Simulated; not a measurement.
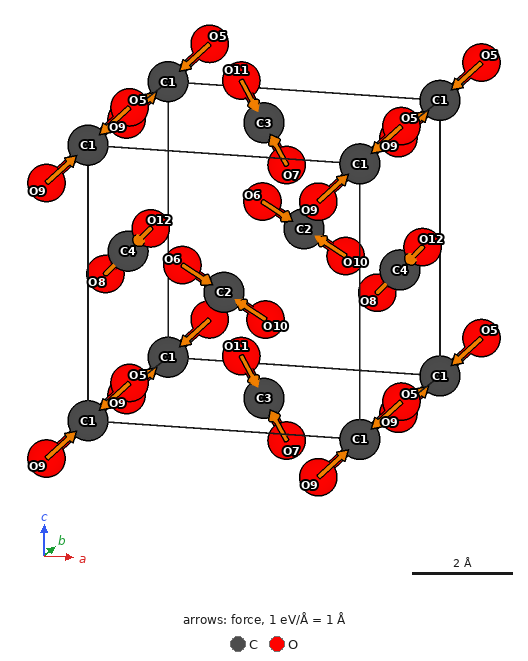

Starting geometry of a crystal of CO2 (set up in Pa-3) with the computed forces as orange arrows. Style: ball-and-stick. Shown: the cell of the calculation, slightly off an axis.

Case: relaxed again at another level of theory.

All numbers below come from DFT r2SCAN+D3(BJ), scalar-relativistic, plane waves, PAW. Set-up: plane-wave cutoff 500 eV; k-point mesh 4 × 4 × 4; occupations gaussian; smearing width 0.02 eV; no spin polarisation; cell and atoms relaxed; force threshold 0.02 eV/Å; at most 50 steps.

What follows when this structure is relaxed?

Answer. It isn't relaxed: the largest force vector, on O atoms, is 0.88 eV/Å. Measured relative to the changing cell, the final displacements run against the starting forces (cosine between the two patterns −1.00). After 5 accepted moves (7 points after the start) the energy has fallen by 7.6 meV per atom. The largest force component goes from 0.51 to 0.0019 eV/Å. The pressure goes from −3.12 to 0.01 GPa. The SCF was repeated twice at an unchanged geometry on a basis and grid sized afresh for the cell, which shifted the energy by 1.0 meV per atom at most. The largest moves relative to the cell, 0.036 Å, are those of 8 atoms (O5, O6, O7, O8 and others). O9 goes along [−1 −1 −1]. C stays in place. The drawn cell changes as follows: a = b = c 5.717 → 5.496 Å (−3.9 %); the volume changes by −11.1 %. Near-neighbour distances that change, for instance: C1–O5 1.169 → 1.160 Å. The space group stays Pa-3 (No. 205).

Time and hardware: the r2SCAN+D3(BJ) cell relaxation behind this (12 atoms in its input) took 50 s (wall time) on 2 threads of Arm Neoverse V2, with a peak memory of 0.83 GiB. The command was `dft run input.yaml --threads 2 --pin off --max-ram 5120MiB --backend cpu --events-out ev --progress --plain --runs-dir out`. The host was shared, and the program was a development build.
